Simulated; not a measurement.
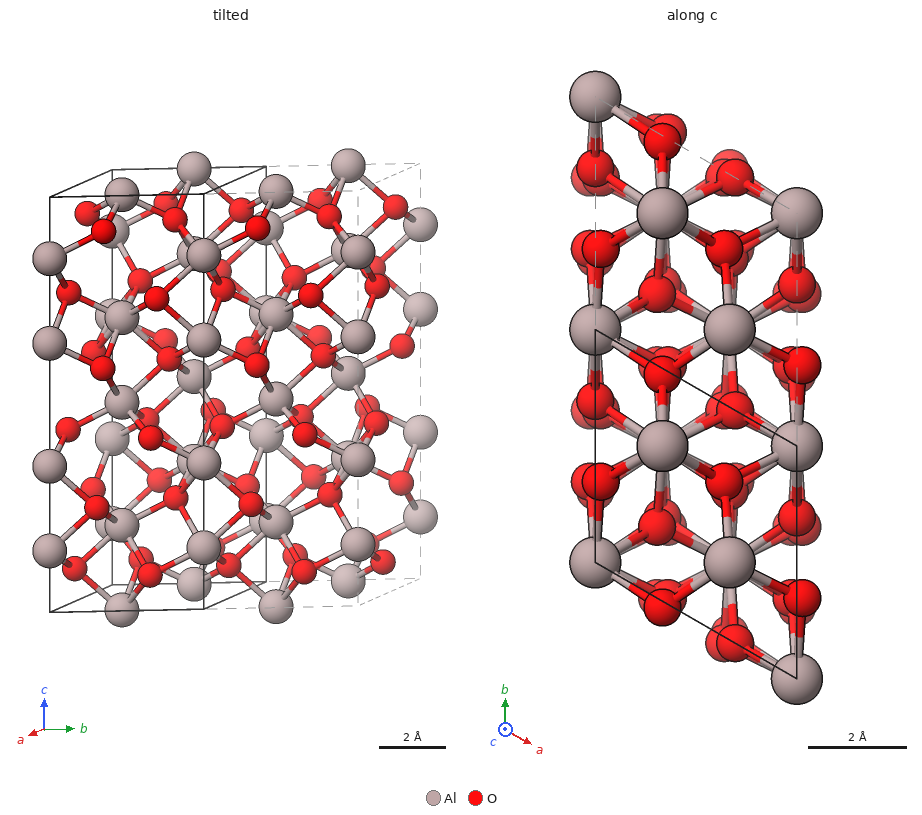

We look at a ball-and-stick model of the crystal slightly off an axis and along the c axis. The solid box is one conventional unit cell, and 1×2×1 cells are shown.

Formula: Al2O3. The symmetry is that of R-3c (No. 167), on a rhombohedral (trigonal R) lattice. The arrangement is known as corundum. Atoms per cell: 30 (12 Al, 18 O). Each Al atom is coordinated by six O in a distorted octahedral arrangement at about 1.9 to 2.0 Å. About every O there are four Al at about 1.9 to 2.0 Å. Some metal-metal contacts may not be counted. The bonds build a three-dimensional framework.

The cell started as a structure listed in the Materials Project. A relaxation with the program, DFT, r2SCAN+rVV10, plane waves, PAW gave the geometry drawn.

The r2SCAN+rVV10 relaxation behind this (10 atoms in its input) took 19 s (wall time) on 4 threads of Arm Neoverse V1, with a peak memory of 0.86 GiB. The host was shared, and the program was a development build.
